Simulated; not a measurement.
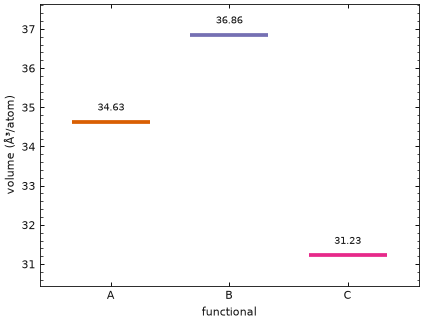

Plotted: volume by functional for RbBr, space group Pm-3m (No. 221). The labels are replaced by letters. In alphabetical order the cases are: LDA; PBE; PBE+D3(BJ).

Cell as given: a = 4.126 Å, b = 4.126 Å, c = 4.126 Å, α = 90.00°, β = 90.00°, γ = 90.00°; 2 atoms.

Calculation: volume and cell lengths of one structure relaxed by several density functionals; plane waves with PAW datasets, Γ-centred k mesh. All runs: no spin polarisation.

| setting | value |
| --- | --- |
| occupations | Gaussian |
| smearing width | 0.02 eV |

The space group named is that of the starting cell.

Which letter stands for which functional?

A: PBE+D3(BJ) (34.6 Å³/atom); B: PBE (36.9 Å³/atom); C: LDA (31.2 Å³/atom).

Timing: 3 of the runs behind this (inputs of 2 atoms) took 4.8 to 6.3 s of wall time each, on one thread of Arm Neoverse V2. The hosts were shared, and the program was a development build.
